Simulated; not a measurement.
**ZnPt3: a changed input and its effect**

System: ZnPt3 (Pm-3m, 4 atoms in the cell).
Method of run 1: DFT, r2SCAN, all-electron PAW with datasets made for the crystal, scalar-relativistic, no spin polarisation.

The structure derives from a Materials Project entry. Text and figures count atoms from 1; the logs count them from 0 in places.

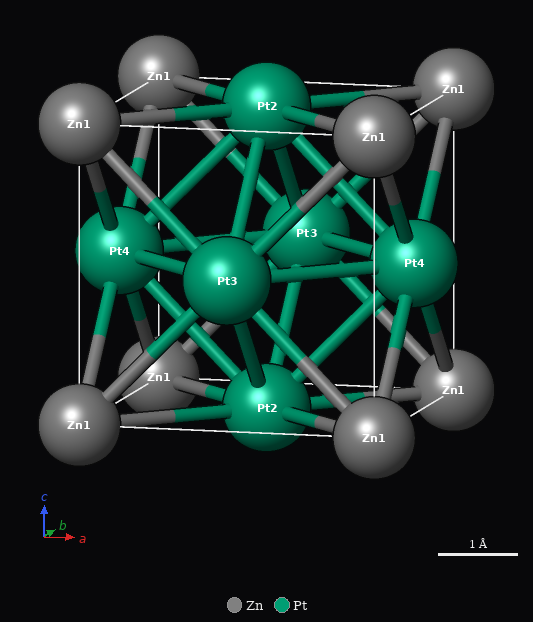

**Figure 1.** The input geometry (ball-and-stick view of the cell of the calculation, seen slightly off an axis; atoms are numbered from 1 in the order of the input). Near neighbours in the crystal (not all of them lie inside the picture): Zn has 12 Pt at 2.76 Å; Pt has 8 Pt at 2.76 Å and 4 Zn at 2.76 Å.

The input, run 1:
```yaml
crystal:
  lattice:
    - [3.89855079, 0.0, 0.0]
    - [0.0, 3.89855079, 0.0]
    - [0.0, 0.0, 3.89855079]
  atoms:
    - { symbol: Zn, position: [0.0, 0.0, 0.0] }
    - { symbol: Pt, position: [0.5, 0.5, 0.0] }
    - { symbol: Pt, position: [0.5, 0.0, 0.5] }
    - { symbol: Pt, position: [0.0, 0.5, 0.5] }
kpoints:
  mp_grid: { grid: [9, 9, 9] }
  band_path:
    path:
      - [0.0, 0.0, 0.0]
      - [0.0, 0.5, 0.0]
      - [0.5, 0.5, 0.0]
      - [0.0, 0.0, 0.0]
      - [0.5, 0.5, 0.5]
      - [0.0, 0.5, 0.0]
      - [0.5, 0.5, 0.5]
      - [0.5, 0.5, 0.0]
    npoints: 8
scf:
  occupations: { method: fermi_dirac, width: 0.03 }
hamiltonian:
  xc: r2scan
  pseudopotentials: { kind: all_electron, datasets: crystal }
output:
  forces: true
  stress: true
  eigenvalues: true
  efg: { contact_densities: true }
```

Launched with:
```bash
dft run input.yaml --threads 1 --pin off --max-ram 4096MiB --backend cpu --events-out ev --progress --plain --runs-dir out
```

Hardware: 1 thread of Arm Neoverse V2, 24 GiB of memory available, shared host.

Output, shortened to warnings, some set-up lines, iterations and results (run 1):
```
Basis set: ecut = 260 eV, 587 PW (Γ), exchange–correlation on 90×90×90 points (27 copies of the dense FFT grid, shifted against one another)
Symmetry: 48 space group operations
k-points: 35 of 729
Initial density: superposition of atomic densities (neutral atoms: chi_scale 0, normalization atom)
[...]
SCF iter   1: F=—  HF=-1551928.551962 eV  |F-HF|=—  |Δ(HF+E_count)|=         —  Δρ=7.73e-2  dr2=3.33e0  dr2_τ=1.71e-2  ethr=4.78e-3  ⟨swp⟩=2.9  Hψ=6846  notcnv=0
SCF iter   2: F=—  HF=-1551928.206508 eV  |F-HF|=—  |Δ(HF+E_count)|=   3.45e-1  Δρ=4.69e-2  dr2=1.24e0  dr2_τ=9.03e-4  ethr=4.78e-3  ⟨swp⟩=2.0  Hψ=2801  notcnv=0
SCF iter   3: F=—  HF=-1551928.003383 eV  |F-HF|=—  |Δ(HF+E_count)|=   2.03e-1  Δρ=8.18e-3  dr2=4.26e-2  dr2_τ=3.06e-4  ethr=6.33e-5  ⟨swp⟩=2.3  Hψ=6235  notcnv=0  defer=2
SCF iter   4: F=—  HF=-1551928.127221 eV  |F-HF|=—  |Δ(HF+E_count)|=   1.24e-1  Δρ=9.70e-3  dr2=6.60e-2  dr2_τ=1.52e-4  ethr=6.33e-5  ⟨swp⟩=3.1  Hψ=3513  notcnv=0
SCF iter   5: F=—  HF=-1551928.119933 eV  |F-HF|=—  |Δ(HF+E_count)|=   7.29e-3  Δρ=3.91e-3  dr2=6.42e-3  dr2_τ=6.30e-4  ethr=6.33e-5  ⟨swp⟩=3.5  Hψ=3499  notcnv=0
[... 6 lines ...]
SCF iter  12: F=—  HF=-1551928.158039 eV  |F-HF|=—  |Δ(HF+E_count)|=   6.23e-7  Δρ=1.27e-5  dr2=5.55e-8  dr2_τ=1.03e-9  ethr=6.91e-10  ⟨swp⟩=3.0  Hψ=3182  notcnv=0
SCF iter  13: F=—  HF=-1551928.158046 eV  |F-HF|=—  |Δ(HF+E_count)|=   6.72e-6  Δρ=1.32e-5  dr2=1.35e-8  dr2_τ=2.58e-8  ethr=8.41e-11  ⟨swp⟩=3.0  Hψ=3594  notcnv=0
SCF iter  14: F=—  HF=-1551928.158046 eV  |F-HF|=—  |Δ(HF+E_count)|=   2.53e-7  Δρ=7.78e-6  dr2=5.23e-8  dr2_τ=6.58e-10  ethr=2.05e-11  ⟨swp⟩=3.9  Hψ=3376  notcnv=0
SCF iter  15: F=-1551928.158046 eV  HF=-1551928.158046 eV  |F-HF|=0.00e0  |Δ(HF+E_count)|=   2.07e-8  Δρ=8.31e-7  dr2=2.76e-10  dr2_τ=3.72e-12  ethr=2.05e-11  ⟨swp⟩=3.1  …
SCF 1 converged in 15 iterations: F = -1551928.158034 eV  dr2 = 2.76e-10
  Residual-converged pass: ⟨swp⟩=2.1  Hψ=1978  notcnv=0  max |occ|·‖R‖ = 6.6e-6 eV (tolerance 6.7e-6 eV)  dr2=2.60e-10  dr2_τ=3.83e-12  dr2_onsite=6.26e-9  max |Δocc| = 4.2e-10
NSCF: frozen V_eff on 57 k-points
SCF converged after 15 iterations
Free energy (F): -1551928.158034 eV
Harris-Foulkes:  -1551928.158034 eV  (|F-HF|=0.00e0)
Internal energy: -1551928.143851 eV  (E = F + TS)
E sigma→0 (E₀):  -1551928.150943 eV
Entropy (-TS):   -0.014183 eV (-3.546 meV/atom)
Past the cutoff: the bands carry plane waves up to 2.50 times it, of which those up to 1.5 times it add -0.000926 eV an atom, each by itself; the spheres take 0.001265 eV an atom off the energy for waves past 2.50 times it
Past the cutoffs: a stress includes 0.0077 GPa for waves and charges beyond them, in addition to the slope of what the spheres take
In the spheres:  the bands' charges fall short by 1.3e-6 e at most (sound up to 1e-3)
Fermi energy:    25.136303 eV
--- Per-component energies (eV) ---
  E_band       = -100.771890
  E_kinetic    = 717.723026
  E_local      = -3827.542610  (includes V_loc(G=0)·N_el)
  E_nonlocal   = 347.978612
  E_hartree    = 2144.505535
  E_xc         = -238.169635
  E_vxc        = -350.658134  (∫ρ·V_xc dr)
  E_paw        = -1560971.767204  (= ΣΔE_a)
  E_vpaw       = -20536.993847  (= ΣTr[D̂ρ^β])
  E_vtau       = 27.262725  (kinetic-family band-sum trace: ∫τ·v_τ [+ j·A + Jᵃ·Aᵃ] dr)
  E_ewald      = -9333.319255
  E_smearing   = -0.014183  (= −TS)
  E_closure    = 19232.447680  (closes the sum)
  Σ components = -1551928.158034   (vs F -1551928.158034, Δ=0.00e0)
  The terms above E_closure are by the made datasets' own strengths, without shells solved beside the bands.
--- Forces (eV/Å), atoms counted from 1 ---
  atom   1  Zn    -0.00000000     0.00000000     0.00000000
  atom   2  Pt    -0.00000000     0.00000000     0.00000000
  atom   3  Pt    -0.00000000     0.00000000     0.00000000
  atom   4  Pt    -0.00000000    -0.00000000    -0.00000000
  max |Σ_I F_I| component: 5.18e-29 eV/Å
--- Stress (GPa, compression-positive) ---
       -0.609477       0.000000       0.000000
        0.000000      -0.609477       0.000000
        0.000000       0.000000      -0.609477
  P = ⅓ Tr σ = -0.6095 GPa (-6.095 kbar)
--- PAW observables at the nuclei: V_zz in 10²¹ V/m², potentials from the cell's mean, atoms counted from 1 ---
  atom   1  Zn V_zz =    +0.000000   η = 0.0000   by run symmetry: forbidden
            electrostatic potential = -3959.201203 V   contact ρ = 166418.295074 e/Å³
  atom   2  Pt V_zz =    -9.844656   η = 0.0000   by run symmetry: allowed
            electrostatic potential = -16125.958582 V   contact ρ = 12052443.068183 e/Å³
[...]
```

The input of run 2 differs as follows (lines with − go, lines with + come):
```diff
-  mp_grid: { grid: [9, 9, 9] }
+  mp_grid: { grid: [4, 4, 4] }
+  dispersion: d3bj
```

Predict how the results change.

The total energies belong to different models, so their difference says nothing on which is more stable or more accurate. The pressure goes from −0.61 to −4.78 GPa. The SCF takes 12 iterations against 15. The irreducible k-points go from 35 to 10. On the same kind of shared host run 2 took about 0.64 times as long.

Output, shortened to warnings, some set-up lines, iterations and results (run 2):
```
Warning: the engine holds no damping parameters fitted to this dispersion correction and functional, so the run takes those fitted to r2scan beside the three-body term, which d3bj leaves out (hamiltonian.dispersion, under Limitations)
Basis set: ecut = 260 eV, 587 PW (Γ), exchange–correlation on 90×90×90 points (27 copies of the dense FFT grid, shifted against one another)
Symmetry: 48 space group operations
k-points: 10 of 64
Initial density: superposition of atomic densities (neutral atoms: chi_scale 0, normalization atom)
[...]
SCF iter   1: F=—  HF=-1551929.962313 eV  |F-HF|=—  |Δ(HF+E_count)|=         —  Δρ=7.46e-2  dr2=3.11e0  dr2_τ=1.53e-2  ethr=4.49e-3  ⟨swp⟩=2.9  Hψ=1925  notcnv=0
SCF iter   2: F=—  HF=-1551929.602910 eV  |F-HF|=—  |Δ(HF+E_count)|=   3.59e-1  Δρ=4.20e-2  dr2=9.86e-1  dr2_τ=1.10e-3  ethr=4.49e-3  ⟨swp⟩=2.0  Hψ=800  notcnv=0
SCF iter   3: F=—  HF=-1551929.491337 eV  |F-HF|=—  |Δ(HF+E_count)|=   1.12e-1  Δρ=7.47e-3  dr2=3.98e-2  dr2_τ=8.38e-5  ethr=5.91e-5  ⟨swp⟩=2.2  Hψ=1791  notcnv=0  defer=1
SCF iter   4: F=—  HF=-1551929.562038 eV  |F-HF|=—  |Δ(HF+E_count)|=   7.07e-2  Δρ=7.52e-3  dr2=3.91e-2  dr2_τ=5.71e-5  ethr=5.91e-5  ⟨swp⟩=3.1  Hψ=987  notcnv=0  defer=1
SCF iter   5: F=—  HF=-1551929.569202 eV  |F-HF|=—  |Δ(HF+E_count)|=   7.16e-3  Δρ=2.99e-3  dr2=4.01e-3  dr2_τ=2.66e-4  ethr=5.91e-5  ⟨swp⟩=3.2  Hψ=914  notcnv=0
SCF iter   6: F=—  HF=-1551929.586604 eV  |F-HF|=—  |Δ(HF+E_count)|=   1.74e-2  Δρ=1.53e-3  dr2=1.02e-3  dr2_τ=5.11e-5  ethr=6.07e-6  ⟨swp⟩=3.1  Hψ=893  notcnv=0  defer=1
SCF iter   7: F=—  HF=-1551929.587486 eV  |F-HF|=—  |Δ(HF+E_count)|=   8.81e-4  Δρ=8.94e-4  dr2=7.72e-4  dr2_τ=7.28e-7  ethr=1.55e-6  ⟨swp⟩=3.1  Hψ=894  notcnv=0
SCF iter   8: F=—  HF=-1551929.587575 eV  |F-HF|=—  |Δ(HF+E_count)|=   8.90e-5  Δρ=6.44e-4  dr2=1.96e-4  dr2_τ=9.73e-7  ethr=1.17e-6  ⟨swp⟩=3.1  Hψ=908  notcnv=0  defer=1
SCF iter   9: F=—  HF=-1551929.587601 eV  |F-HF|=—  |Δ(HF+E_count)|=   2.67e-5  Δρ=1.40e-4  dr2=1.56e-5  dr2_τ=2.01e-7  ethr=2.97e-7  ⟨swp⟩=3.1  Hψ=848  notcnv=0  defer=1
SCF iter  10: F=—  HF=-1551929.587609 eV  |F-HF|=—  |Δ(HF+E_count)|=   8.17e-6  Δρ=3.74e-5  dr2=8.18e-7  dr2_τ=2.16e-9  ethr=2.36e-8  ⟨swp⟩=3.1  Hψ=870  notcnv=0  defer=1
SCF iter  11: F=—  HF=-1551929.587610 eV  |F-HF|=—  |Δ(HF+E_count)|=   6.04e-7  Δρ=3.89e-5  dr2=1.06e-6  dr2_τ=9.03e-9  ethr=1.24e-9  ⟨swp⟩=3.1  Hψ=921  notcnv=0
SCF iter  12: F=-1551929.587610 eV  HF=-1551929.587610 eV  |F-HF|=7.68e-9  |Δ(HF+E_count)|=   4.03e-8  Δρ=6.04e-6  dr2=2.04e-8  dr2_τ=4.25e-10  ethr=1.24e-9  ⟨swp⟩=3.1  …
SCF 1 converged in 12 iterations: F = -1551929.587599 eV  dr2 = 2.04e-8
  Residual-converged pass: ⟨swp⟩=3.0  Hψ=868  notcnv=0  max |occ|·‖R‖ = 6.5e-6 eV (tolerance 6.7e-6 eV)  dr2=1.98e-8  dr2_τ=4.27e-10  dr2_onsite=4.08e-8  max |Δocc| = 2.6e-10
NSCF: frozen V_eff on 57 k-points
SCF converged after 12 iterations
Free energy (F): -1551929.587599 eV
Harris-Foulkes:  -1551929.587599 eV  (|F-HF|=7.68e-9)
Internal energy: -1551929.574955 eV  (E = F + TS)
E sigma→0 (E₀):  -1551929.581277 eV
Entropy (-TS):   -0.012644 eV (-3.161 meV/atom)
Past the cutoff: the bands carry plane waves up to 2.50 times it, of which those up to 1.5 times it add -0.000914 eV an atom, each by itself; the spheres take 0.001266 eV an atom off the energy for waves past 2.50 times it
Past the cutoffs: a stress includes 0.0077 GPa for waves and charges beyond them, in addition to the slope of what the spheres take
In the spheres:  the bands' charges fall short by 1.2e-6 e at most (sound up to 1e-3)
Fermi energy:    25.079258 eV
--- Per-component energies (eV) ---
  E_band       = -100.811114
  E_kinetic    = 717.773945
  E_local      = -3827.892021  (includes V_loc(G=0)·N_el)
  E_nonlocal   = 348.149539
  E_hartree    = 2144.806224
  E_xc         = -238.089755
  E_vxc        = -350.547629  (∫ρ·V_xc dr)
  E_paw        = -1560971.034403  (= ΣΔE_a)
  E_vpaw       = -20536.496838  (= ΣTr[D̂ρ^β])
  E_vtau       = 27.255952  (kinetic-family band-sum trace: ∫τ·v_τ [+ j·A + Jᵃ·Aᵃ] dr)
  E_ewald      = -9333.319255
  E_disp       = -1.296946  (pairwise vdW)
  E_smearing   = -0.012644  (= −TS)
  E_closure    = 19231.327716  (closes the sum)
  Σ components = -1551929.587599   (vs F -1551929.587599, Δ=0.00e0)
  The terms above E_closure are by the made datasets' own strengths, without shells solved beside the bands.
--- Forces (eV/Å), atoms counted from 1 ---
  atom   1  Zn    -0.00000000     0.00000000     0.00000000
  atom   2  Pt     0.00000000     0.00000000     0.00000000
  atom   3  Pt     0.00000000     0.00000000     0.00000000
  atom   4  Pt    -0.00000000     0.00000000     0.00000000
  max |Σ_I F_I| component: 2.82e-29 eV/Å
--- Stress (GPa, compression-positive) ---
       -4.776030       0.000000       0.000000
        0.000000      -4.776030       0.000000
        0.000000       0.000000      -4.776030
  P = ⅓ Tr σ = -4.7760 GPa (-47.760 kbar)
--- PAW observables at the nuclei: V_zz in 10²¹ V/m², potentials from the cell's mean, atoms counted from 1 ---
  atom   1  Zn V_zz =    +0.000000   η = 0.0000   by run symmetry: forbidden
            electrostatic potential = -3959.150837 V   contact ρ = 166417.061351 e/Å³
  atom   2  Pt V_zz =   -11.408064   η = 0.0000   by run symmetry: allowed
            electrostatic potential = -16125.969091 V   contact ρ = 12052440.060671 e/Å³
[...]
```

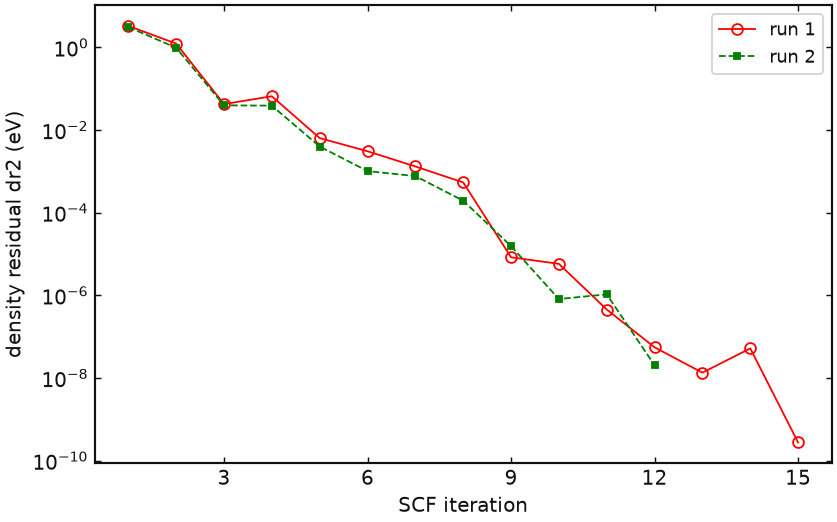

**Figure 2.** Convergence of the two runs: density residual dr2 against the SCF iteration. Run 1 takes 15 iterations in all, and run 2 takes 12.

The two runs side by side:

| quantity | run 1 | run 2 |
| --- | --- | --- |
| outcome | converged | converged |
| free energy per atom (eV) | −387982.0395 | −387982.3969 |
| energy per atom, smearing taken to zero (eV) | −387982.0377 | −387982.3953 |
| pressure (GPa) | −0.61 | −4.78 |
| largest force (eV/Å) | 0.000 | 0.000 |
| SCF iterations | 15 | 12 |
| irreducible k-points | 35 | 10 |
| plane waves at Γ | 587 | 587 |
| wall time (shared host) | 65 s | 42 s |

For both runs: Spin–orbit coupling is left out, which matters for Pt. For run 1: Warnings: the field gradients leave out spin–orbit coupling. For run 2: These settings are looser than, or depart from, a standard set-up, so the numbers are not reference values for this system. Warnings: the field gradients leave out spin–orbit coupling; the dispersion correction has no parameters fitted for this combination and takes those fitted for r2SCAN with other terms.
